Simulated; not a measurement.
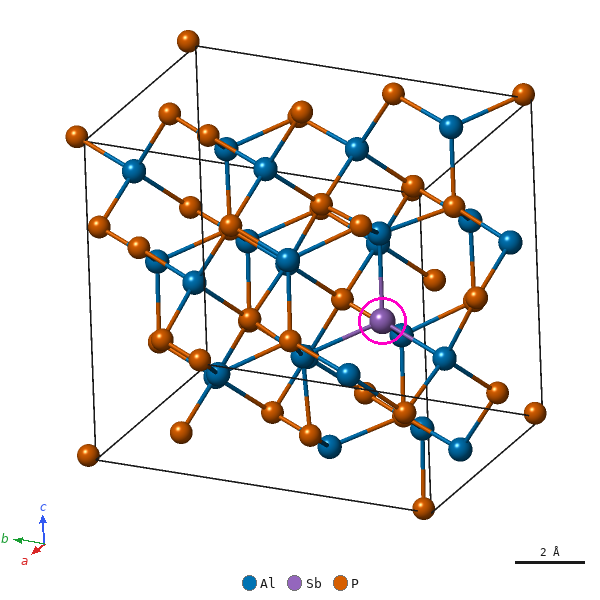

Shown here is a ball-and-stick view of the crystal, taken from a general direction. The supercell is outlined; an atom on or near a face, edge or corner is repeated at each equivalent position. The host is AlP, in a cell of 48 sites, and the cell is neutral. A ring marks the defect's site.

Which defect is modelled here, and what are its neighbours?

Antimony on a phosphorus site (a substitutional impurity). It is bonded to four Al in a tetrahedral arrangement at about 2.6 Å.

The atoms were relaxed in the host's cell with DFT PBE, scalar-relativistic, plane waves, PAW.

Cost: the PBE relaxation behind this (48 atoms in its input) took 25 s of wall time on 4 threads of Intel Xeon 6975P-C (Granite Rapids), with a peak memory of 1.8 GiB. The machine was shared, and the program was a development build.
